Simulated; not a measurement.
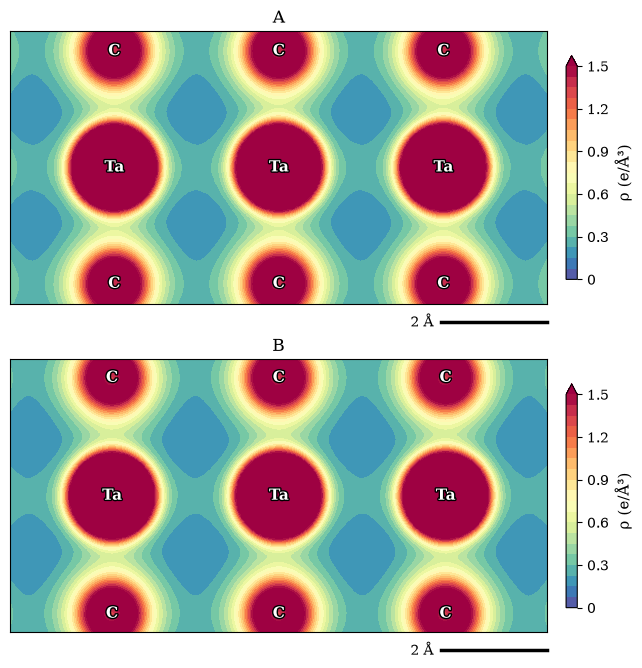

TaC. The valence pseudo-density of two cells that differ in size, on the (11̄0) plane of each (indices in the axes of the calculation cell), at one length scale and on one colour scale: B has 11.0 Å³ an atom and A 10.5.

These are results of Kohn-Sham DFT of a periodic cell, LDA, JTH PAW LDA, not measurements.

In a PAW calculation such maps are meaningful between the atoms, not at the nuclei.

**What does the compression do to the bonding and the properties?**

From the larger cell to the smaller, Ta–C goes from 2.22 to 2.19 Å, and the density at its midpoint from 0.57 to 0.61 e/Å³; the pressure goes from −8 to 7 GPa.

Run times: of two timed runs behind this (LDA single point; inputs of 2 atoms), the shorter took 1.9 s of wall time and the longer 2 s, on 2 threads of Arm Neoverse V2. The hosts were shared with other jobs. The program was a development build.
